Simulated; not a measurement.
System: SnO₂, space group Pbcn (No. 60).

Structure:
```xyz
12
Lattice="4.7034 0.0000 0.0000 0.0000 5.6950 0.0000 0.0000 0.0000 5.2042" Properties=species:S:1:pos:R:3 pbc="T T T"
Sn    2.3517    3.8003    3.9032
Sn    0.0000    4.7421    1.3011
Sn    2.3517    1.8946    1.3011
Sn    0.0000    0.9528    3.9032
O     3.4382    3.4449    0.4041
O     1.0865    5.0975    4.8001
O     3.6169    5.0975    3.0062
O     1.2652    3.4449    2.1980
O     3.4382    2.2500    3.0062
O     1.0865    0.5974    2.1980
O     3.6169    0.5974    0.4041
O     1.2652    2.2500    4.8001
```

How it was computed, with an electronic-structure code: elastic stress-strain coefficients at zero temperature from small strains of the given cell, Voigt order xx yy zz yz xz xy, Cartesian axes of the cell vectors; plane waves with PAW datasets, Γ-centred k mesh. Level: LDA, no spin polarisation.

| setting | value |
| --- | --- |
| wave cutoff | 420 eV |
| k mesh | 6×6×6 |
| occupations | fixed |
| ions | relaxed |
| strain amplitude | 0.002 |

Predict the Young's modulus as a function of direction in the xy, xz and yz planes.

Over all directions E runs from 137 to 280 GPa, a ratio of 2.0. E is 137 GPa along x, 179 GPa along y and 227 GPa along z, and 253 GPa along the body diagonal x + y + z. The Hill averages are K = 197 GPa and G = 86 GPa, Poisson's ratio 0.31; K/G = 2.31.

Stiffness matrix C (GPa), Voigt order:
|  | xx | yy | zz | yz | xz | xy |
| --- | --- | --- | --- | --- | --- | --- |
| xx | 269.0 | 167.9 | 163.8 | 0.0 | 0.0 | 0.0 |
| yy | 168.0 | 284.5 | 115.7 | 0.0 | 0.0 | 0.0 |
| zz | 163.9 | 115.6 | 328.0 | 0.0 | 0.0 | 0.0 |
| yz | 0.0 | 0.0 | 0.0 | 80.2 | 0.0 | 0.0 |
| xz | 0.0 | 0.0 | 0.0 | 0.0 | 102.5 | 0.0 |
| xy | 0.0 | 0.0 | 0.0 | 0.0 | 0.0 | 121.5 |

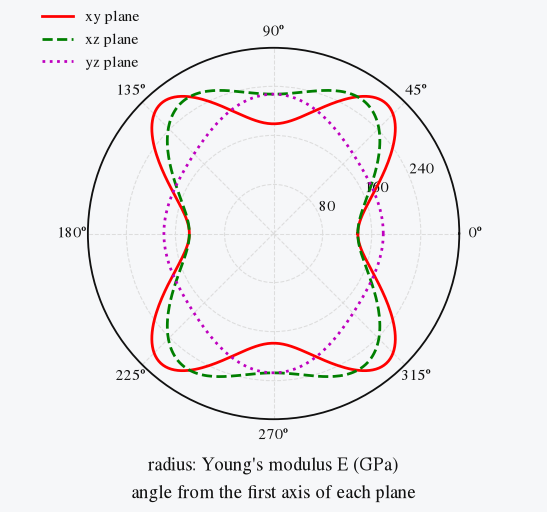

The LDA elastic-constant run behind this (12 atoms in its input) took 5 min of wall time on 4 threads of Intel Xeon Platinum 8488C (Sapphire Rapids), with a peak memory of 1.1 GiB. Launch command: `dft run input.yaml --threads 4 --pin off --max-ram 12288MiB --backend cpu --events-out ev --progress --plain --runs-dir out`. The host was shared, and the program was a development build.
